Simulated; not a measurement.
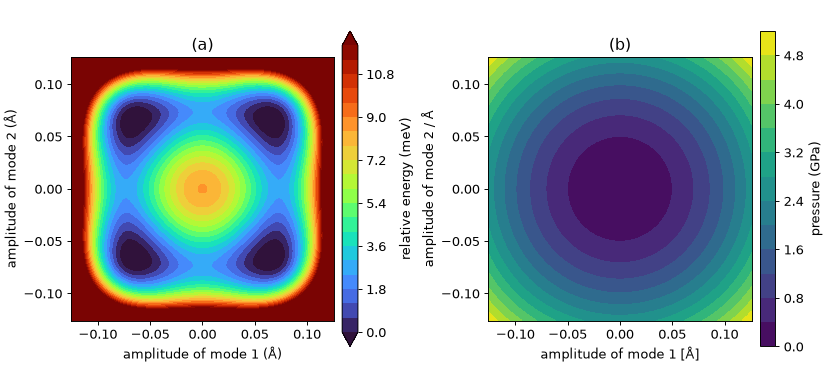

BaTiO₃ (Pm-3m, No. 221; 5 atoms in the cell). The energy is mapped over two normal modes frozen in (zone-centre modes of the 5-atom cell of this scan). First axis: amplitude of mode 1 (167i cm⁻¹), largest displacement. Second axis: amplitude of mode 2 (167i cm⁻¹), largest displacement. Nothing is relaxed (the cell and all other modes fixed). The grid has 11 × 11 points; 21 points were computed and 100 follow by symmetry. Points are written as (first, second). Energies are in meV per cell, from the lowest grid point. The calculation used DFT PBE+U, scalar-relativistic, plane waves, PAW. Settings: cutoff 520 eV, k-mesh 8×8×8, gaussian smearing 0.05 eV, U_eff Ti 4 eV, no spin polarisation.

Panel (a) is the energy; panel (b) is the computed pressure, in GPa.

The picture shows filled contours, one colour for all values above the top of the scale. Between grid points the surface is interpolated.

**How does the pressure vary over the map, and what is it at the lowest grid point?**

It runs from 0.00 GPa at (0.000 Å, 0.000 Å) to 5.17 GPa at (−0.126 Å, −0.126 Å). At the lowest grid point, (−0.076 Å, −0.050 Å), it is 1.31 GPa.

PAW datasets: the set soft_1.

A run of the calculation behind this (5 atoms in its input) took 4.3 min of wall time on 4 threads of Arm Neoverse V1. Command: `dft run input.yaml --threads 4 --pin off --max-ram 8192MiB --backend cpu --events-out ev --progress --plain --runs-dir out`. The host was shared, so the time is rough. The program was a development build.
